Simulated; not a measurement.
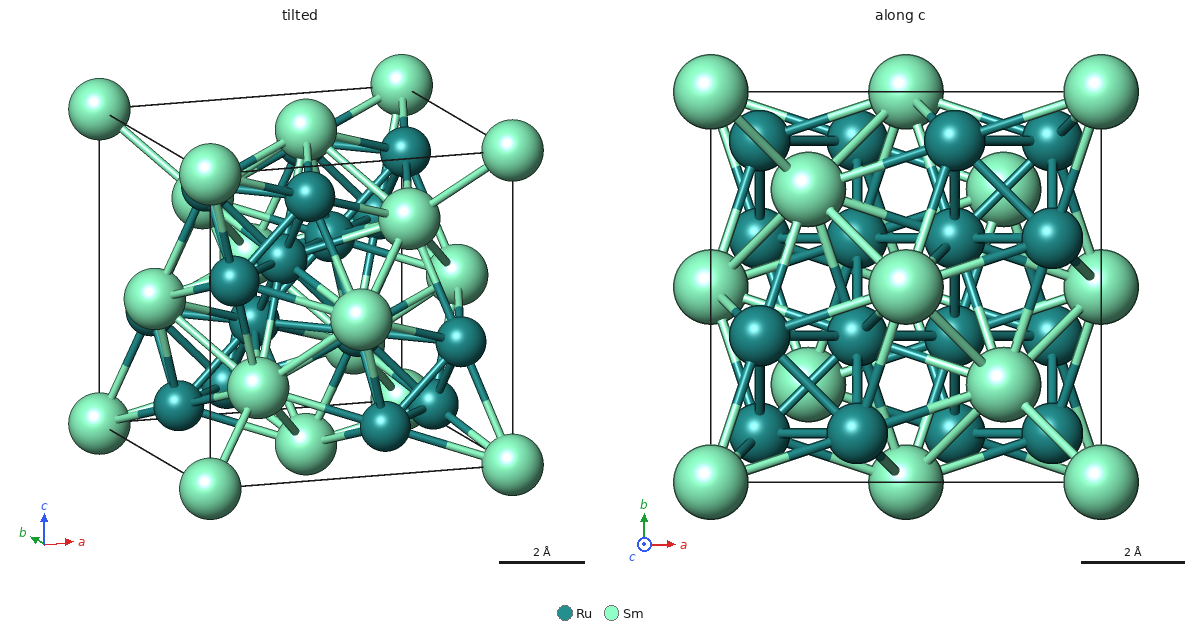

Ball-and-stick drawing of the structure, looking slightly off an axis and along the c axis. The parallelepiped is the conventional unit cell.

Pairs joined by sticks: Ru–Ru up to 3.00 Å, Ru–Sm up to 3.52 Å, Sm–Sm up to 3.60 Å (cut-off distances).

The composition is SmRu$_{2}$.

Q: Structure type?

A: Cubic Laves phase (C15, MgCu₂ type).

Q: Which atoms are bonded to Ru?

A: Each Ru has six Ru and six Sm (about 2.7 Å to Ru, 3.1 Å to Sm).

Q: Describe the connectivity.

A: The bonds build a three-dimensional framework.

Provenance: a structure as deposited in the Crystallography Open Database. A calculation with the program used it as input.

Run time: the run behind this (6 atoms in its input) needed 58 s (wall time) on 2 threads (processor not recorded). The program was a development build.
